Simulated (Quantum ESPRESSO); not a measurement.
**ScAs: 7 runs along one coordinate**

System: ScAs (2 atoms in the cell).
Method: Kohn-Sham DFT of a periodic cell, PBE, SSSP 1.3 efficiency PBE, no spin polarisation (Quantum ESPRESSO 7.5).

The 7 runs differ only in the geometry, by an even scaling of the cell at fixed fractional positions. The structure derives from an entry of the Crystallography Open Database.

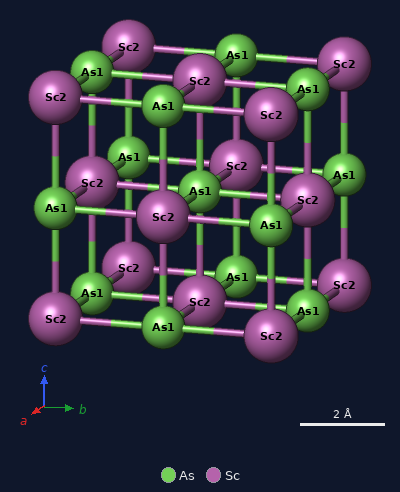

Figure 1. The structure of run 4 (ball-and-stick view of the cell 4 times as large as that of the calculation, set on its symmetry axes, seen slightly off an axis; atoms are numbered from 1 in the order of the input).

**The input of run 4**
```
&CONTROL
  calculation = 'scf'
  prefix = 'pwscf'
  outdir = './tmp'
  pseudo_dir = './pseudo'
  tprnfor = .true.
  tstress = .true.
  disk_io = 'low'
/
&SYSTEM
  ibrav = 0
  nat = 2
  ntyp = 2
  ecutwfc = 60
  ecutrho = 440
  nbnd = 14
  occupations = 'smearing'
  smearing = 'fd'
  degauss = 0.00367493
/
&ELECTRONS
  conv_thr = 4d-10
  electron_maxstep = 120
  mixing_beta = 0.5
/
ATOMIC_SPECIES
As    74.9216 As.pbe-n-rrkjus_psl.0.2.UPF
Sc    44.9559 Sc_ONCV_PBE-1.0.oncvpsp.upf
CELL_PARAMETERS angstrom
   0.0000000000    2.7320000000    2.7320000000
   2.7320000000    0.0000000000    2.7320000000
   2.7320000000    2.7320000000    0.0000000000
ATOMIC_POSITIONS crystal
As     0.5000000000    0.5000000000    0.5000000000
Sc     0.0000000000    0.0000000000    0.0000000000
K_POINTS automatic
8 8 8 0 0 0
```

**File pp_density.in of run 4**
```
&INPUTPP
  prefix = 'pwscf'
  outdir = './tmp'
  filplot = 'density.dat'
  plot_num = 0
/
&PLOT
  nfile = 1
  filepp(1) = 'density.dat'
  iflag = 3
  output_format = 6
  fileout = 'density.cube'
/
```

**File pp_potential.in of run 4**
```
&INPUTPP
  prefix = 'pwscf'
  outdir = './tmp'
  filplot = 'potential.dat'
  plot_num = 11
/
&PLOT
  nfile = 1
  filepp(1) = 'potential.dat'
  iflag = 3
  output_format = 6
  fileout = 'potential.cube'
/
```

Command:
```bash
OMP_NUM_THREADS=1 pw.x -in pw.in > pw.out
OMP_NUM_THREADS=1 pp.x -in pp_density.in > pp_density.out
OMP_NUM_THREADS=1 pp.x -in pp_potential.in > pp_potential.out
```

Run 3 has the same physical settings and fractional positions; its lattice vectors (Å) are:
```
   0.000000    2.713664    2.713664
   2.713664    0.000000    2.713664
   2.713664    2.713664    0.000000
```

**Results, with one run withheld**

| run | volume per atom (Å³) | free energy per atom, from the lowest run given (meV) | pressure (GPa) |
| --- | --- | --- | --- |
| 1 | 19.168 | 32.52 | 7.44 |
| 2 | 19.576 | 16.53 | 5.14 |
| 3 | 19.983 | ? | ? |
| 4 | 20.391 | 0.76 | 1.17 |
| 5 | 20.799 | 0.00 | −0.55 |
| 6 | 21.207 | 3.41 | −2.11 |
| 7 | 21.615 | 10.59 | −3.52 |

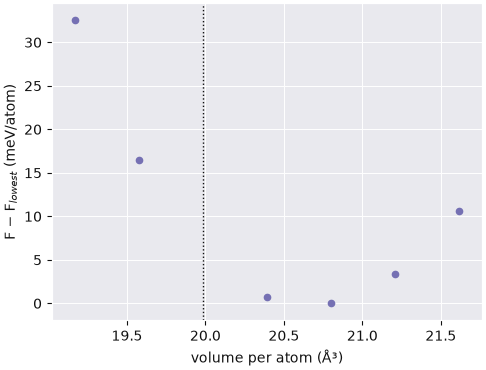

Figure 2. Free energy per atom of the runs given; the dotted line marks run 3.

Fit the runs given and predict run 3.

A cubic polynomial in V^(−2/3) (the Birch–Murnaghan form), fitted to the 6 runs given, misses them by at most 0.01 meV per atom. With x = V^(−2/3) − 0.13382 Å⁻², it reads F = 0.51708 + 1447.9 x + 7.0319e+05 x² − 2.6195e+05 x³ (meV per atom). At run 3 it gives 6.13 meV per atom, and the run itself gives 6.12. The slope of the fit gives a pressure −dF/dV of 3.07 GPa there, and the run prints 3.06 GPa. The fit has its minimum at 20.666 Å³ per atom, where V d²F/dV² gives 85.6 GPa: the bulk modulus at this level, since symmetry fixes the shape and the positions.

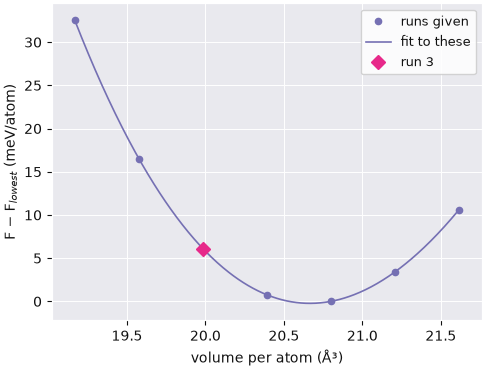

Figure 3. The fit and the withheld run.

**Some lines of the output (run 3)**
```
[...]
     unit-cell volume          =     269.7086 (a.u.)^3
     number of k points=    29  Fermi-Dirac smearing, width (Ry)=  0.0037
     total energy              =    -110.24176805 Ry
     total energy              =    -110.26075977 Ry
     total energy              =    -110.26556703 Ry
     total energy              =    -110.26566915 Ry
     total energy              =    -110.26567327 Ry
     total energy              =    -110.26567348 Ry
     the Fermi energy is     9.7813 ev
!    total energy              =    -110.26567348 Ry
     The total energy is F=E-TS. E is the sum of the following terms:
     Computing stress (Cartesian axis) and pressure
          total   stress  (Ry/bohr**3)                   (kbar)     P=       30.58
```

Run times: 7 timed runs behind this (PBE single point; inputs of 2 atoms) took 8.7 to 15 s of wall time each (median 14 s), on one thread of Intel Xeon 6975P-C (Granite Rapids). The hosts were shared, so the times are rough.
